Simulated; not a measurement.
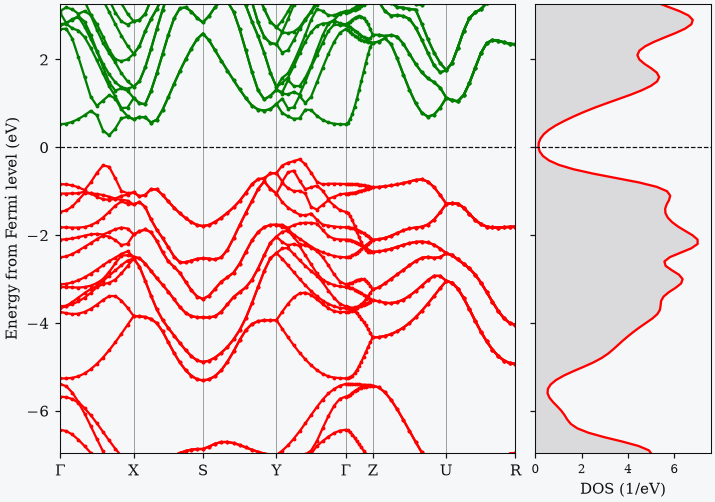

Band structure and density of states. Energies are counted from the Fermi level. The path runs straight from each named point to the next. The DOS curve is built from the levels of the k mesh with Gaussians 0.55 eV wide, which also blur the band edges; ripples of that width can come from the mesh.

Structure: SnSe, space group Pnma (No. 62), 8 atoms in the cell; a = 11.42 Å, b = 4.19 Å, c = 4.46 Å, α = 90.00°, β = 90.00°, γ = 90.00°.

PBE, all-electron LAPW, no spin polarisation, no spin-orbit coupling, 3×6×6 k mesh, Fermi-Dirac smearing of 0.05 eV.

Is there a gap? Give its size, its kind and where the band edges lie.

Answer. The material is gapped. The gap along this path is 0.54 eV and indirect, from the valence-band top between Y and Γ to the conduction-band bottom between Γ and X; the smallest direct gap is 0.72 eV, between Γ and X.

How much do the top valence band and the lowest conduction band disperse along the path?

Answer. The top valence band spans 1.6 eV and the lowest conduction band 2.3 eV.

Spin-orbit coupling is left out, which matters for Sn and Se. LDA, GGA and most meta-GGA functionals understate gaps. In reduced coordinates of the cell that was run, X is (0, 0.5, 0), S is (0, 0.5, 0.5), Y is (0, 0, 0.5), Z is (0.5, 0, 0), U is (0.5, 0.5, 0) and R is (0.5, 0.5, 0.5).

The PBE band structure behind this (8 atoms in its input) took 1.9 min of wall time on 4 threads of Arm Neoverse V1, with a peak memory of 1.2 GiB. Command: `dft run input.yaml --threads 4 --pin off --max-ram 12288MiB --backend cpu --events-out ev --progress --plain --runs-dir out`. The host was shared, and the program was a development build.
